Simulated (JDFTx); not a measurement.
## Energy of HfO₂ along an even scaling of the cell

System: HfO₂ (Fm-3m, 3 atoms in the cell).
Method: Kohn-Sham DFT of a periodic cell, PBEsol, PseudoDojo-SR-PBEsol-0.4.1-standard, no spin polarisation (JDFTx 1.7.0 (patched build)).

The 7 runs differ only in the geometry, by an even scaling of the cell at fixed fractional positions. The structure derives from an entry of the Crystallography Open Database.

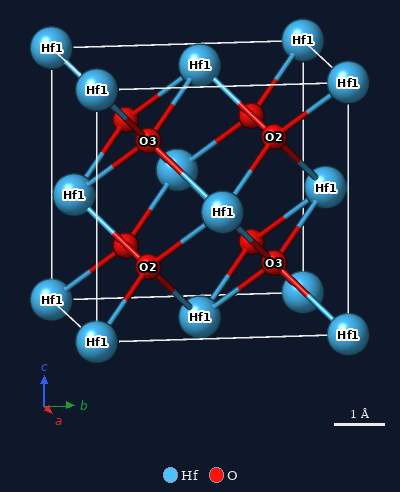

Figure 1. The structure of run 4 (ball-and-stick view of the cell 4 times as large as that of the calculation, set on its symmetry axes, seen slightly off an axis; atoms are numbered from 1 in the order of the input). An atom can appear more than once, as a periodic image.

### Input of run 4
```
lattice \
    0.0000000000     4.8329745637     4.8329745637 \
    4.8329745637     0.0000000000     4.8329745637 \
    4.8329745637     4.8329745637     0.0000000000
coords-type Lattice
ion Hf     0.0000000000     0.0000000000     0.0000000000 1
ion O      0.7500000000     0.7500000000     0.7500000000 1
ion O      0.2500000000     0.2500000000     0.2500000000 1

ion-species pseudo/Hf.upf
ion-species pseudo/O.upf
elec-cutoff 42 336
elec-ex-corr gga-PBEsol
kpoint-folding 9 9 9
elec-smearing Fermi 0.0018374661
elec-n-bands 18
electronic-SCF nIterations 100 energyDiffThreshold 1e-09
electronic-minimize nIterations 30 energyDiffThreshold 1e-7
forces-output-coords Cartesian

dump-name run.$VAR
dump End Ecomponents EigStats BandEigs Kpoints Forces Stress
```

Command:
```bash
jdftx -c 1 -i HfO2.in -o HfO2.out
```

Lattice vectors (Å) and fractional positions of run 4:
```
   0.000000    2.557500    2.557500
   2.557500    0.000000    2.557500
   2.557500    2.557500    0.000000
Hf  0.000000  0.000000  0.000000
O   0.750000  0.750000  0.750000
O   0.250000  0.250000  0.250000
```

Run 5 differs from it as follows:
```diff
-    0.0000000000     4.8329745637     4.8329745637 \
-    4.8329745637     0.0000000000     4.8329745637 \
-    4.8329745637     4.8329745637     0.0000000000
+    0.0000000000     4.8649819506     4.8649819506 \
+    4.8649819506     0.0000000000     4.8649819506 \
+    4.8649819506     4.8649819506     0.0000000000
```

### Results, with one run withheld

| run | volume per atom (Å³) | free energy per atom, from the lowest run given (meV) | pressure (GPa) | gap on the mesh (eV) |
| --- | --- | --- | --- | --- |
| 1 | 10.483 | 0.00 | 1.85 | 3.92 |
| 2 | 10.706 | 1.30 | −3.71 | 3.86 |
| 3 | 10.929 | 9.93 | −8.68 | 3.81 |
| 4 | 11.152 | 25.12 | −13.14 | 3.75 |
| 5 | 11.375 | ? | ? | ? |
| 6 | 11.598 | 72.48 | −20.69 | 3.64 |
| 7 | 11.821 | 103.48 | −23.88 | 3.59 |

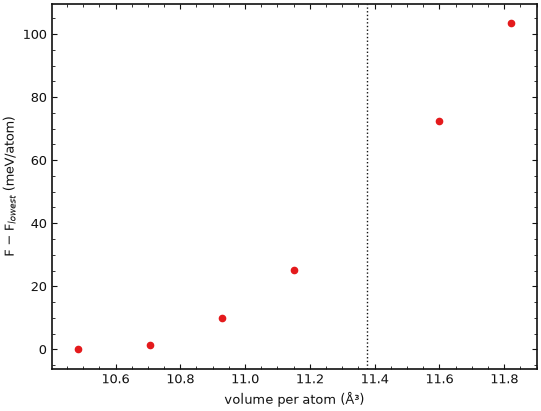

Figure 2. Free energy per atom of the runs given; the dotted line marks run 5.

Fit the runs given and predict run 5.

A cubic polynomial in V^(−2/3) (the Birch–Murnaghan form), fitted to the 6 runs given, misses them by under 0.01 meV per atom. With x = V^(−2/3) − 0.20098 Å⁻², it reads F = 20.928 − 6244.4 x + 4.5407e+05 x² + 3.315e+05 x³ (meV per atom). At run 5 it gives 46.18 meV per atom, and the run itself gives 46.18. The slope of the fit gives a pressure −dF/dV of −17.08 GPa there, and the run prints −17.12 GPa. The fit has its minimum at 10.556 Å³ per atom, where V d²F/dV² gives 268 GPa: the bulk modulus at this level, since symmetry fixes the shape and the positions. The gap on the mesh goes, without turning, from 3.92 eV in run 1 to 3.59 eV in run 7; run 5 has 3.70 eV. These are gaps of this functional on this mesh, which can miss the band edges; they aren't the measured gap.

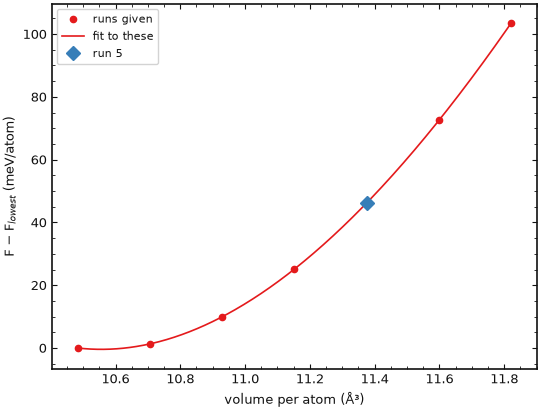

Figure 3. The fit and the withheld run.

### Some lines of the output (run 5)
```
[...]
unit cell volume = 230.289
     Etot =      -82.3271050167347340
        F =      -82.3271050167347340
	HOMO-LUMO gap: +0.135811
	Optical gap  : +0.139991 at state 24 ( [ +0.000000 +0.444444 -0.444444 ] spin 0 )
```

Notes: Spin–orbit coupling is left out, which matters for Hf.

Timing: 7 timed runs behind this (PBEsol equation of state; inputs of 3 atoms) took 75 s to 2 min of wall time each (median 1.7 min), on one thread of Intel Xeon Platinum 8375C (Ice Lake). The hosts were shared, so the times are rough.
